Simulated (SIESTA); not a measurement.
## Energy of NiSb along an even scaling of the cell

System: NiSb (4 atoms in the cell).
Method: Kohn-Sham DFT of a periodic cell, LDA, PseudoDojo 0.4 standard, converted to PSML, spin-polarised (SIESTA 5.4.2).

The 7 runs differ only in the geometry, by an even scaling of the cell at fixed fractional positions. The structure derives from an entry of the Crystallography Open Database.

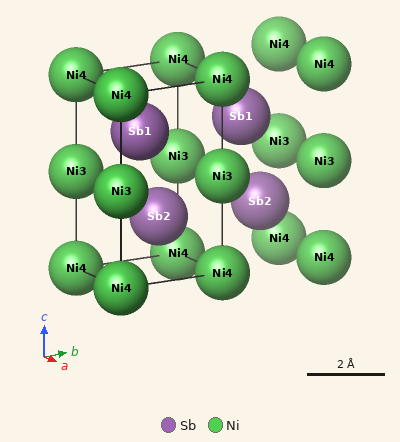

Figure 1. The structure of run 4 (spheres-only view of the cell of the calculation, repeated 1 × 2 × 1, seen slightly off an axis; atoms are numbered from 1 in the order of the input). An atom can appear more than once, as a periodic image.

## Input of run 4
```
SystemName                      Breithauptite
SystemLabel                     NiSb
NumberOfSpecies                 2
NumberOfAtoms                   4
%block ChemicalSpeciesLabel
  1  51 Sb
  2  28 Ni
%endblock ChemicalSpeciesLabel

LatticeConstant                 1.0 Ang
%block LatticeVectors
     3.9280000000     0.0000000000     0.0000000000
    -1.9640000000     3.4017477861     0.0000000000
     0.0000000000     0.0000000000     5.1200000000
%endblock LatticeVectors
AtomicCoordinatesFormat         Fractional
%block AtomicCoordinatesAndAtomicSpecies
     0.6666666667     0.3333333333     0.7500000000  1  Sb
     0.3333333333     0.6666666667     0.2500000000  1  Sb
     0.0000000000     0.0000000000     0.5000000000  2  Ni
     0.0000000000     0.0000000000     0.0000000000  2  Ni
%endblock AtomicCoordinatesAndAtomicSpecies

%block kgrid.MonkhorstPack
    6   0   0  0.0
    0   6   0  0.0
    0   0   4  0.0
%endblock kgrid.MonkhorstPack
XC.Functional                   LDA
XC.Authors                      PW92
PAO.BasisSize                   DZP
PAO.EnergyShift                 0.003 Ry
Mesh.Cutoff                     800 Ry
Spin                            polarized
%block DM.InitSpin
    1   0.000
    2   0.000
    3   1.000
    4   1.000
%endblock DM.InitSpin
OccupationFunction              FD
ElectronicTemperature           0.05 eV
MaxSCFIterations                200
SCF.MustConverge                false
SCF.Mixer.Method                Pulay
SCF.Mixer.Weight                0.1
SCF.Mixer.History               10
SCF.DM.Tolerance                5.0e-05
SCF.H.Tolerance                 1.0e-03 eV
WriteForces                     true
Charge.Mulliken                 end
%block PAO.Basis
  Sb 4
  n=5 0 2
    5.972 0.000
  n=5 1 2
    7.827 0.000
  n=4 2 2
    3.490 0.000
  n=5 2 1
    7.827
  Ni 5
  n=3 0 2
    2.442 0.000
  n=4 0 2
    7.025 0.000
  n=3 1 2
    2.721 0.000
  n=4 1 1
    7.025
  n=3 2 2
    4.458 0.000
%endblock PAO.Basis
```

Command:
```bash
siesta < NiSb.fdf > NiSb.out 2>&1
```

Run 5 differs from it as follows:
```diff
-     3.9280000000     0.0000000000     0.0000000000
-    -1.9640000000     3.4017477861     0.0000000000
-     0.0000000000     0.0000000000     5.1200000000
+     3.9540140032     0.0000000000     0.0000000000
+    -1.9770070016     3.4242765737     0.0000000000
+     0.0000000000     0.0000000000     5.1539082729
```

## Results, with one run withheld

| run | volume per atom (Å³) | free energy per atom, from the lowest run given (meV) | pressure (GPa) |
| --- | --- | --- | --- |
| 1 | 16.077 | 7.11 | 4.86 |
| 2 | 16.419 | 0.30 | 1.60 |
| 3 | 16.761 | 0.00 | −1.21 |
| 4 | 17.103 | 5.30 | −3.67 |
| 5 | 17.446 | ? | ? |
| 6 | 17.788 | 30.15 | −7.82 |
| 7 | 18.130 | 48.70 | −9.48 |

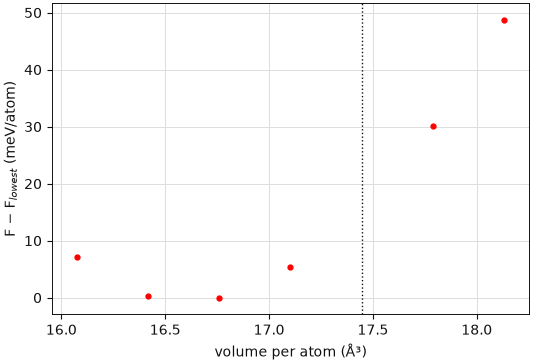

Figure 2. Free energy per atom of the runs given; the dotted line marks run 5.

What should run 5 give?

A cubic polynomial in V^(−2/3) (the Birch–Murnaghan form), fitted to the 6 runs given, misses them by at most 0.04 meV per atom. With x = V^(−2/3) − 0.15113 Å⁻², it reads F = 3.5153 − 3287 x + 6.5125e+05 x² + 2.4396e+06 x³ (meV per atom). At run 5 it gives 15.55 meV per atom, and the run itself gives 15.53. The slope of the fit gives a pressure −dF/dV of −5.88 GPa there, and the run prints −5.88 GPa. The fit has its minimum at 16.609 Å³ per atom, where V d²F/dV² gives 135 GPa. Cell shape and fractional positions are held, so this is the stiffness under even scaling; the relaxed bulk modulus wasn't computed.

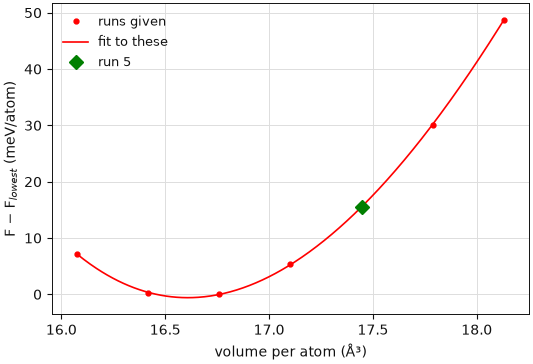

Figure 3. The fit and the withheld run.

## Some lines of the output (run 5)
```
[...]
outcell: Cell volume (Ang**3)        :     69.7820
stepf: Fermi-Dirac step function
siesta: Etot    =    -14060.129427
siesta: FreeEng =    -14060.146572
        iscf     Eharris(eV)        E_KS(eV)     FreeEng(eV)     dDmax    Ef(eV) dHmax(eV)
siesta: E_KS(eV) =           -14062.5408
siesta: E_KS - E_eggbox =    -14062.5408
siesta: Etot    =    -14062.540830
siesta: FreeEng =    -14062.562928
siesta:         Fermi =      -4.579345
siesta: Cell volume =         69.782050 Ang**3
    Orbital volume contribution        =           3.694331 eV
```

Notes: Points of doubt noted for this run: mulliken charges mean little with such far-reaching orbitals. With a small basis of atomic orbitals these values can differ much from converged plane-wave results.

Timing: 7 timed runs behind this (LDA single point; inputs of 4 atoms) took 2.9 to 3.6 min of wall time each (median 3 min), on one thread of Intel Xeon Platinum 8375C (Ice Lake). Launch command of the longest: `siesta NiSb.fdf > NiSb.out 2>&1`. The hosts were shared with other jobs.
